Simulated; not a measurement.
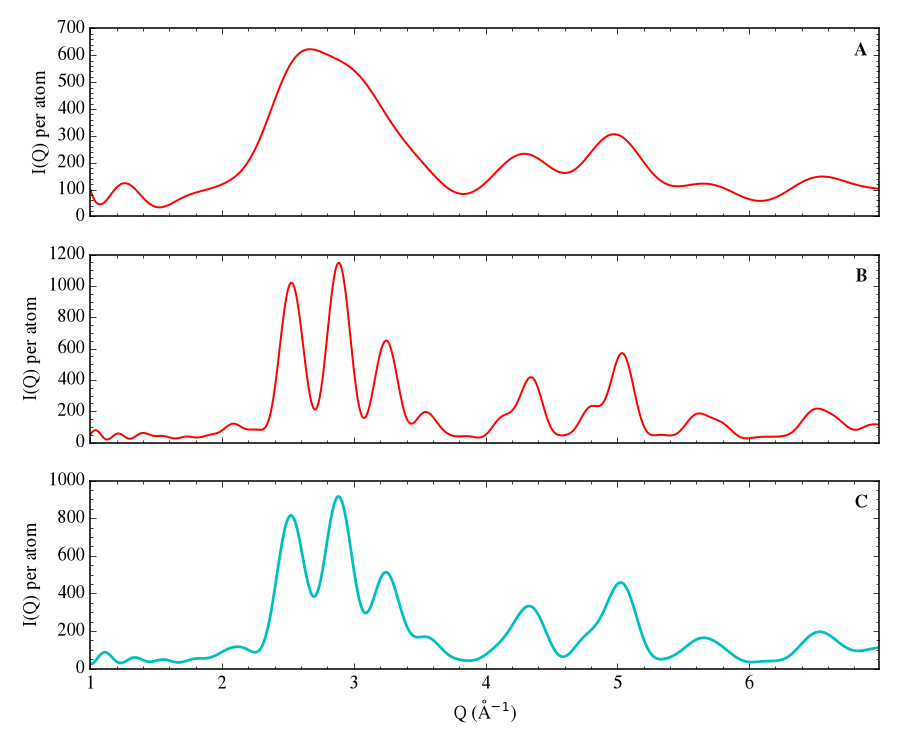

X-ray scattering of spheres cut from the crystal structure of YCo3B2 (P6/mmm, a = 5.021 Å, b = 5.021 Å, c = 3.025 Å, α = 90.00°, β = 90.00°, γ = 120.00°), calculated atom by atom with the Debye equation (B = 0.5 Å², no relaxation of the surface). Basis of the simulation: the input geometry of an electronic-structure calculation (not necessarily at equilibrium).

Q: The spheres are 14, 28 and 36 Å across. Which curve is which?

A: curve A: 14 Å (143 atoms); curve B: 36 Å (2219 atoms); curve C: 28 Å (1041 atoms). Peak widths go roughly as 2π/D, so the largest sphere has the sharpest peaks.

Q: Index the main peaks of the largest sphere.

A: Q ≈ 2.53 Å⁻¹: 101; Q ≈ 2.89 Å⁻¹: 200; Q ≈ 3.25 Å⁻¹: 111; Q ≈ 3.55 Å⁻¹: 201; Q ≈ 4.34 Å⁻¹: 211; Q ≈ 5.04 Å⁻¹: 220 + 202.

Run time: the run behind this (6 atoms in its input) needed 8.2 s of wall time on 2 threads (processor not recorded). The program was a development build.
